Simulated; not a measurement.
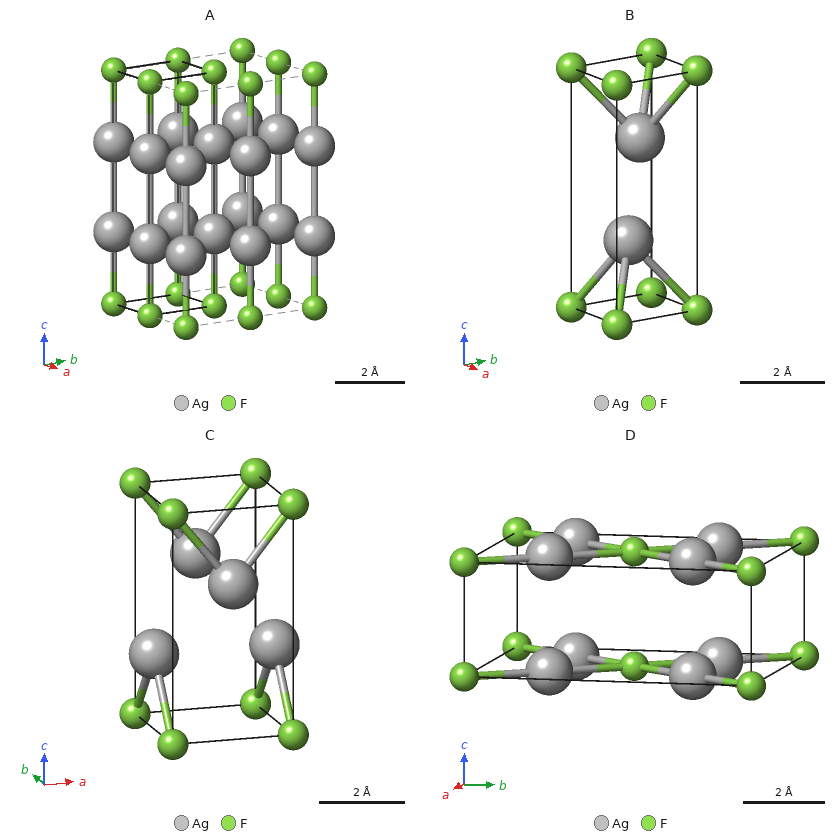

Four structures of Ag₂F, each relaxed to rest (conventional cells in solid outline, small ones repeated, each panel with its own scale). Method: DFT PBE, scalar-relativistic, plane waves, PAW, without spin polarisation.

> Name the structure in each panel.

A: 3 atoms a cell on a primitive hexagonal lattice, P6/mmm; B: 3 atoms a cell on a primitive hexagonal lattice, P-3m1; C: 3 atoms a cell on a primitive tetragonal lattice, P-4m2; D: 6 atoms a cell on a base-centred orthorhombic lattice, Cmmm.

> Rank them by energy, lowest first.

B, then C (+39 meV/atom), A (+212 meV/atom) and D (+408 meV/atom), energies at zero smearing.

> Collect the results in a table.

| panel | structure | E − E(lowest) (meV/atom) | volume (Å³/atom) | gap (eV) |
| --- | --- | --- | --- | --- |
| B | P-3m1 | 0 | 15.5 | metal |
| C | P-4m2 | 39 | 16.7 | metal |
| A | P6/mmm | 212 | 17.3 | metal |
| D | Cmmm | 408 | 20.3 | metal |

Some of these may be structure types tried for this composition rather than known phases, and the most stable form need not be among them. Gaps are taken on the k-mesh, the band path or extra points of each run.

Wall time of the runs with 3 atoms in the input: PBE single point, 4.1 s; PBE cell relaxation (3 runs), 60 s to 4.2 min each. They ran on one thread of various Arm Neoverse and Intel Xeon processors (where recorded). Each time covers all that its run computed. Some hosts were shared, and the program was a development build.
